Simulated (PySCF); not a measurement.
# Electronic-structure run of AgBr

The run: band-structure run of AgBr (Fm-3m, 2 atoms in the cell). Method and program: Kohn-Sham DFT of a periodic cell in Gaussian orbitals, PBEsol, DZVP-MOLOPT-SR/GTH-PBE, no spin polarisation (PySCF 2.14.0).

The structure derives from an entry of the Crystallography Open Database. It belongs to a series of runs on one base structure; here: functional = PBEsol.

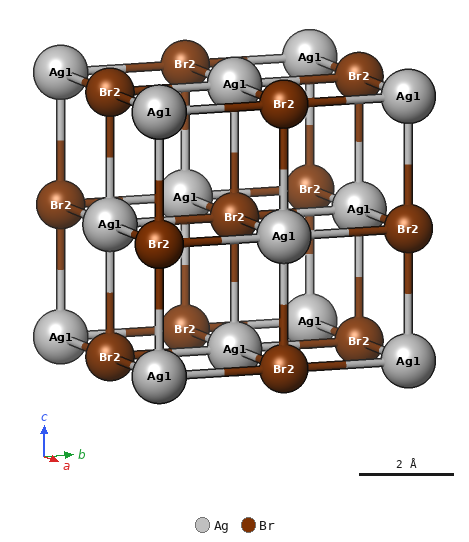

**Figure 1.** The input geometry (ball-and-stick view of the cell 4 times as large as that of the calculation, set on its symmetry axes, seen slightly off an axis; atoms are numbered from 1 in the order of the input). An atom can appear more than once, as a periodic image. Near neighbours in the periodic cell (some may lie outside the picture): Ag has 6 Br at 2.87 Å; Br has 6 Ag at 2.87 Å.

**Key numbers**

```tsv
quantity	value
outcome	converged
space group (tolerance 0.01 Å)	Fm-3m (225)
electrons treated	18
free energy	−1369.3457 eV
total energy	−1369.3346 eV
Fermi energy	7.163 eV
gap on the k-point mesh	0.32 eV
gap on the band path	0.32 eV
hardware	4 threads of Intel Xeon (Granite Rapids), 32 GiB of memory available, shared host
wall time	2.7 min (CPU time 10 min)
peak memory	1.3 GiB
```

Points of doubt noted for this run: coarse mesh. The mesh needn't hold the band edges, so the true gap of this method can differ. The k-point mesh may be coarse for a cell of this size, so the results may not be converged.

**Input file**
```python
import json
import numpy as np
from pyscf.pbc import gto, scf, dft, df

cell = gto.Cell()
cell.basis = {'Ag': 'DZVP-MOLOPT-SR-GTH-q11', 'Br': 'DZVP-MOLOPT-SR-GTH-q7'}
cell.pseudo = {'Ag': 'GTH-PBE-q11', 'Br': 'GTH-PBE-q7'}
cell.fromfile('POSCAR', format='poscar')
cell.ke_cutoff = 77  # hartree
cell.exp_to_discard = 0.02
cell.precision = 1e-08
cell.space_group_symmetry = True
cell.symmorphic = False
cell.max_memory = 5880  # MB
cell.verbose = 4
cell.build()

res = {}
kpts = cell.make_kpts([2, 2, 2], space_group_symmetry=True, time_reversal_symmetry=True)
cell.space_group_symmetry = False  # the mesh holds the operations; no search on the supercells of the integral code
mf = dft.KRKS(cell, kpts, xc='pbesol')
mf = mf.multigrid_numint()
mf = mf.smearing(sigma=0.00183747, method='fermi')  # hartree
mf.conv_tol = 1e-07
mf.max_cycle = 60

mf.kernel()
res.update(converged=bool(mf.converged), e_tot=mf.e_tot, nelec=cell.nelectron, nao=cell.nao, mesh=list(map(int, cell.mesh)), a=cell.lattice_vectors().tolist(), coords=cell.atom_coords().tolist(),
           mo_energy=[np.real(x).tolist() for x in mf.mo_energy], mo_occ=[np.real(x).tolist() for x in mf.mo_occ])
res.update(e_free=mf.e_free, e_zero=mf.e_zero)
res.update(kpts=kpts.kpts_scaled_ibz.tolist(), weights=kpts.weights_ibz.tolist())
res['parts'] = {k: float(np.real(v)) for k, v in mf.scf_summary.items() if np.isscalar(v)}
json.dump(res, open('results.json', 'w'))
if not mf.converged:
    raise SystemExit('SCF not converged')

print('levels (eV)')
for i, kp in enumerate(res['kpts'][:40]):
    print('k %7.4f %7.4f %7.4f  ' % tuple(kp), ' '.join('%.3f' % (x * 27.211386) for x in res['mo_energy'][i][:14]))

mf = mf.to_khf()  # unfold to the whole mesh
kpts = mf.kpts
# Mulliken populations
dm, s = np.asarray(mf.make_rdm1()), np.asarray(mf.get_ovlp())
sites = cell.aoslice_by_atom()[:, 2:]
tot = np.einsum('kij,kji->i', dm, s).real / len(kpts)
res['mulliken'] = [cell.atom_charge(i) - tot[a0:a1].sum() for i, (a0, a1) in enumerate(sites)]
print('Mulliken charges', np.round(res['mulliken'], 5))

scaled = np.array([[0.0, 0.0, 0.0], [0.1, 0.0, 0.1], [0.2, 0.0, 0.2], [0.3, 0.0, 0.3], [0.4, 0.0, 0.4], [0.5, 0.0, 0.5], [0.5, 0.125, 0.625], [0.5, 0.25, 0.75], [0.375, 0.375, 0.75], [0.3125, 0.3125, 0.625], [0.25, 0.25, 0.5], [0.1875, 0.1875, 0.375], [0.125, 0.125, 0.25], [0.0625, 0.0625, 0.125], [0.0, 0.0, 0.0], [0.1, 0.1, 0.1], [0.2, 0.2, 0.2], [0.3, 0.3, 0.3], [0.4, 0.4, 0.4], [0.5, 0.5, 0.5], [0.53125, 0.4375, 0.53125], [0.5625, 0.375, 0.5625], [0.59375, 0.3125, 0.59375], [0.625, 0.25, 0.625], [0.5625, 0.25, 0.6875], [0.5, 0.25, 0.75], [0.5, 0.3, 0.7], [0.5, 0.35, 0.65], [0.5, 0.4, 0.6], [0.5, 0.45, 0.55], [0.5, 0.5, 0.5], [0.475, 0.475, 0.55], [0.45, 0.45, 0.6], [0.425, 0.425, 0.65], [0.4, 0.4, 0.7], [0.375, 0.375, 0.75], [0.625, 0.25, 0.625], [0.583333, 0.166667, 0.583333], [0.541667, 0.083333, 0.541667], [0.5, 0.0, 0.5]])  # GXWKGLUWLK,UX
e_kn = mf.get_bands(cell.get_abs_kpts(scaled))[0]
res.update(band_k=np.asarray(scaled).tolist(), bands=np.asarray(e_kn).real.tolist())
for kp, e in zip(scaled, np.asarray(e_kn).real):
    print('k %7.4f %7.4f %7.4f  ' % tuple(kp), ' '.join('%8.3f' % (x * 27.211386) for x in e[:15]))
res['done'] = True
json.dump(res, open('results.json', 'w'))
```

**File POSCAR**
```
AgBr
1.0
    0.0000000000      2.8701500000      2.8701500000
    2.8701500000      0.0000000000      2.8701500000
    2.8701500000      2.8701500000      0.0000000000
Ag Br
1 1
Direct
    0.0000000000      0.0000000000      0.0000000000
    0.5000000000      0.5000000000      0.5000000000
```

Command:
```bash
OMP_NUM_THREADS=4 python -u run.py > log
```

**The program's output**
```
Discarded 0 diffused primitive functions, 0 contracted functions
time reversal: False
k-points in IBZ                         weights
  0:  0.000000,  0.000000,  0.000000    1/8
  1:  0.500000,  0.500000,  0.000000    3/8
  2:  0.500000,  0.500000,  0.500000    4/8

******** <class 'pyscf.pbc.scf.smearing.SmearingKsymAdaptedKRKS'> ********
method = SmearingKsymAdaptedKRKS
initial guess = minao
damping factor = 0
level_shift factor = 0
DIIS = <class 'pyscf.scf.diis.CDIIS'>
diis_start_cycle = 1
diis_space = 8
diis_damp = 0
SCF conv_tol = 1e-07
SCF conv_tol_grad = None
SCF max_cycles = 60
direct_scf = True
direct_scf_tol = 1e-13

******** PBC SCF flags ********
N kpts (BZ) = 8
N kpts (IBZ) = 3
Exchange divergence treatment (exxdiv) = ewald
    madelung (= occupied orbital energy shift) = 0.21133081239938878
    Total energy shift due to Ewald probe charge = -1/2 * Nelec*madelung = -1.90197731159
DF object = <pyscf.pbc.df.fft.FFTDF object>
XC functionals = pbesol
small_rho_cutoff = 0
Uniform grid, mesh = [33 33 33]
Set gradient conv threshold to 0.000316228
nelec by numeric integration = 18.004877823094848
init E= -50.3735574478456
    sigma = 0.00183747  Optimized mu = 0.273289381154  entropy = 0.784797714462
nelec by numeric integration = 18.000000000038007
    Total E(T) = -50.3052290998195  Free energy = -50.3066711420759  E0 = -50.3059501209477
cycle= 1 E= -50.3052290998195  delta_E= 0.0683  |g|= 0.265  |ddm|= 3.79
    sigma = 0.00183747  Optimized mu = 0.252493931687  entropy = 0.029094482327
nelec by numeric integration = 17.999999999970537
    Total E(T) = -50.296935451753  Free energy = -50.2969889119914  E0 = -50.2969621818722
cycle= 2 E= -50.296935451753  delta_E= 0.00829  |g|= 0.373  |ddm|=  4.7
    sigma = 0.00183747  Optimized mu = 0.260341109453  entropy = 0.135055214835
nelec by numeric integration = 18.00000000001318
    Total E(T) = -50.3220666811341  Free energy = -50.3223148410397  E0 = -50.3221907610869
cycle= 3 E= -50.3220666811341  delta_E= -0.0251  |g|= 0.0269  |ddm|= 2.68
    sigma = 0.00183747  Optimized mu = 0.263115455395  entropy = 0.220186829261
nelec by numeric integration = 18.000000000016417
    Total E(T) = -50.3220964874253  Free energy = -50.3225010741184  E0 = -50.3222987807718
cycle= 4 E= -50.3220964874253  delta_E= -2.98e-05  |g|= 0.0128  |ddm|= 0.241
    sigma = 0.00183747  Optimized mu = 0.263221192438  entropy = 0.222596422017
nelec by numeric integration = 18.000000000017295
    Total E(T) = -50.3221187958807  Free energy = -50.3225278101282  E0 = -50.3223233030045
cycle= 5 E= -50.3221187958807  delta_E= -2.23e-05  |g|= 0.000321  |ddm|= 0.0638
    sigma = 0.00183747  Optimized mu = 0.263231550013  entropy = 0.223393099594
nelec by numeric integration = 18.00000000001733
    Total E(T) = -50.3221173531003  Free energy = -50.322527831219  E0 = -50.3223225921596
cycle= 6 E= -50.3221173531003  delta_E= 1.44e-06  |g|= 8.03e-06  |ddm|= 0.0028
    sigma = 0.00183747  Optimized mu = 0.263230449916  entropy = 0.223358021456
nelec by numeric integration = 18.000000000017337
    Total E(T) = -50.3221174176238  Free energy = -50.3225278312875  E0 = -50.3223226244556
cycle= 7 E= -50.3221174176238  delta_E= -6.45e-08  |g|= 4.41e-07  |ddm|= 8.26e-05
    sigma = 0.00183747  Optimized mu = 0.263230548886  entropy = 0.223362291112
```

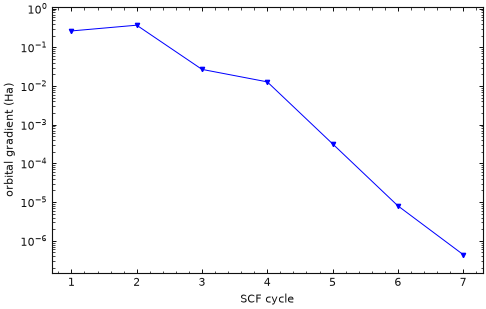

**Figure 2.** Convergence of the self-consistent field: orbital gradient against the SCF cycle. The residual falls almost steadily, with no more than small rises.

```
nelec by numeric integration = 18.000000000017334
    Total E(T) = -50.3221174097741  Free energy = -50.3225278312831  E0 = -50.3223226205286
Extra cycle  E= -50.3221174097741  delta_E= 7.85e-09  |g|= 5.29e-07  |ddm|= 1.13e-05
converged SCF energy = -50.3221174097741
levels (eV)
k  0.0000  0.0000  0.0000   -7.988 3.887 3.887 3.887 3.888 3.888 5.088 5.088 5.088 7.270 16.899 16.899 16.899 18.653
k  0.5000  0.5000  0.0000   -7.462 2.534 3.600 4.054 4.101 4.101 4.311 4.311 4.422 8.273 13.783 15.990 17.979 17.979
k  0.5000  0.5000  0.5000   -7.501 1.502 2.611 2.611 4.208 4.208 4.580 6.947 6.947 10.937 13.747 13.747 13.926 23.710
Mulliken charges [ 0.33563 -0.33563]
nelec by numeric integration = 18.000000000017337
k  0.0000  0.0000  0.0000     -7.988    3.887    3.887    3.887    3.888    3.888    5.088    5.088    5.088    7.270   16.899   16.899   16.899   18.653   18.653
k  0.1000  0.0000  0.1000     -7.933    3.341    3.829    3.829    3.860    3.904    5.087    5.118    5.118    8.205   16.076   16.450   16.531   16.531   19.565
k  0.2000  0.0000  0.2000     -7.793    2.571    3.743    3.743    3.788    3.945    5.101    5.101    5.110    9.806   13.972   14.971   16.393   16.393   21.049
k  0.3000  0.0000  0.3000     -7.628    2.213    3.698    3.751    3.751    3.996    4.914    4.914    5.033    9.869   13.806   14.277   16.912   16.912   21.907
k  0.4000  0.0000  0.4000     -7.505    2.327    3.627    3.899    3.899    4.038    4.588    4.588    4.716    8.728   13.902   15.270   17.659   17.660   23.032
k  0.5000  0.0000  0.5000     -7.462    2.534    3.600    4.054    4.101    4.101    4.311    4.311    4.422    8.273   13.783   15.990   17.979   17.979   23.655
k  0.5000  0.1250  0.6250     -7.446    2.607    3.042    3.256    4.312    4.323    4.346    4.382    4.999    9.223   13.905   15.486   16.065   18.610   22.943
k  0.5000  0.2500  0.7500     -7.430    2.598    2.847    2.847    4.312    4.331    4.470    4.470    5.219   10.682   13.947   14.503   14.503   20.180   20.181
k  0.3750  0.3750  0.7500     -7.442    2.584    2.672    3.007    4.058    4.260    4.515    4.715    5.652    9.787   13.622   15.156   16.169   17.786   22.433
k  0.3125  0.3125  0.6250     -7.461    2.098    2.748    2.837    4.167    4.199    4.728    4.736    6.398   11.001   12.921   14.561   15.032   19.179   20.198
k  0.2500  0.2500  0.5000     -7.539    1.989    2.687    3.056    4.120    4.198    4.724    4.944    6.835   11.866   12.307   14.213   14.406   18.756   21.553
k  0.1875  0.1875  0.3750     -7.675    2.295    2.823    3.314    4.036    4.138    4.678    5.096    6.739   10.649   13.571   14.274   14.622   17.846   20.549
k  0.1250  0.1250  0.2500     -7.828    2.937    3.141    3.579    3.959    4.029    4.645    5.145    6.189    9.281   14.849   15.044   15.662   17.292   19.651
k  0.0625  0.0625  0.1250     -7.945    3.585    3.633    3.797    3.906    3.928    4.791    5.116    5.492    7.980   15.965   16.379   16.993   17.254   18.713
k  0.0000  0.0000  0.0000     -7.988    3.887    3.887    3.887    3.888    3.888    5.088    5.088    5.088    7.270   16.899   16.899   16.899   18.653   18.653
k  0.1000  0.1000  0.1000     -7.946    3.652    3.652    3.729    3.916    3.916    4.672    5.371    5.371    7.940   15.878   16.677   16.677   18.002   18.002
k  0.2000  0.2000  0.2000     -7.833    3.059    3.250    3.250    3.994    3.994    4.423    5.901    5.901    9.102   14.589   15.659   15.659   18.214   18.214
k  0.3000  0.3000  0.3000     -7.684    2.263    2.907    2.907    4.093    4.093    4.458    6.421    6.421   10.077   13.898   14.615   14.615   19.249   19.249
k  0.4000  0.4000  0.4000     -7.554    1.703    2.687    2.687    4.176    4.176    4.541    6.803    6.803   10.616   13.864   13.949   13.949   21.220   21.220
k  0.5000  0.5000  0.5000     -7.501    1.502    2.611    2.611    4.208    4.208    4.580    6.947    6.947   10.937   13.747   13.747   13.926   23.710   24.092
k  0.5312  0.4375  0.5312     -7.495    1.589    2.630    2.638    4.193    4.210    4.568    6.579    6.821   11.011   12.793   13.984   14.618   21.326   22.701
k  0.5625  0.3750  0.5625     -7.475    1.837    2.675    2.718    4.156    4.217    4.540    5.819    6.496   11.277   12.295   14.612   14.892   19.491   22.116
k  0.5938  0.3125  0.5938     -7.452    2.198    2.715    2.844    4.112    4.235    4.523    5.089    6.078   10.496   13.111   14.905   15.429   18.389   21.753
k  0.6250  0.2500  0.6250     -7.442    2.584    2.672    3.007    4.058    4.260    4.515    4.715    5.652    9.787   13.622   15.156   16.169   17.786   22.433
k  0.5625  0.2500  0.6875     -7.437    2.589    2.717    2.969    4.164    4.280    4.498    4.642    5.407   10.218   13.734   14.940   15.117   18.913   21.247
k  0.5000  0.2500  0.7500     -7.430    2.598    2.847    2.847    4.312    4.331    4.470    4.470    5.219   10.682   13.947   14.503   14.503   20.180   20.181
k  0.5000  0.3000  0.7000     -7.437    2.433    2.815    2.838    4.209    4.259    4.489    4.769    5.475   10.809   13.312   14.580   14.963   19.739   20.192
k  0.5000  0.3500  0.6500     -7.456    2.103    2.743    2.778    4.158    4.221    4.514    5.304    6.000   11.218   12.456   14.759   15.063   19.401   20.320
k  0.5000  0.4000  0.6000     -7.479    1.789    2.674    2.697    4.169    4.212    4.543    5.971    6.503   11.627   11.933   14.521   14.852   20.046   20.842
k  0.5000  0.4500  0.5500     -7.496    1.577    2.628    2.634    4.195    4.209    4.570    6.631    6.834   10.979   12.865   13.955   14.574   21.688   22.166
k  0.5000  0.5000  0.5000     -7.501    1.502    2.611    2.611    4.208    4.208    4.580    6.947    6.947   10.937   13.747   13.747   13.926   23.710   24.092
k  0.4750  0.4750  0.5500     -7.498    1.558    2.624    2.628    4.198    4.209    4.572    6.701    6.865   10.930   13.000   13.900   14.502   21.853   22.927
k  0.4500  0.4500  0.6000     -7.484    1.720    2.655    2.680    4.173    4.213    4.552    6.138    6.643   11.314   12.292   14.325   14.840   20.100   22.349
k  0.4250  0.4250  0.6500     -7.466    1.971    2.695    2.764    4.139    4.223    4.529    5.507    6.334   10.996   12.585   14.897   14.931   18.990   21.870
k  0.4000  0.4000  0.7000     -7.449    2.277    2.716    2.874    4.102    4.240    4.525    4.972    5.991   10.337   13.263   14.929   15.592   18.225   21.792
k  0.3750  0.3750  0.7500     -7.442    2.584    2.672    3.007    4.058    4.260    4.515    4.715    5.652    9.787   13.622   15.156   16.169   17.786   22.433
k  0.6250  0.2500  0.6250     -7.442    2.584    2.672    3.007    4.058    4.260    4.515    4.715    5.652    9.787   13.622   15.156   16.169   17.786   22.433
k  0.5833  0.1667  0.5833     -7.448    2.596    3.038    3.287    3.990    4.289    4.406    4.662    5.104    9.053   13.790   15.565   16.999   17.666   24.351
k  0.5417  0.0833  0.5417     -7.458    2.550    3.451    3.646    3.998    4.306    4.335    4.545    4.570    8.491   13.797   15.873   17.692   17.858   23.995
k  0.5000  0.0000  0.5000     -7.462    2.534    3.600    4.054    4.101    4.101    4.311    4.311    4.422    8.273   13.783   15.990   17.979   17.979   23.655
```
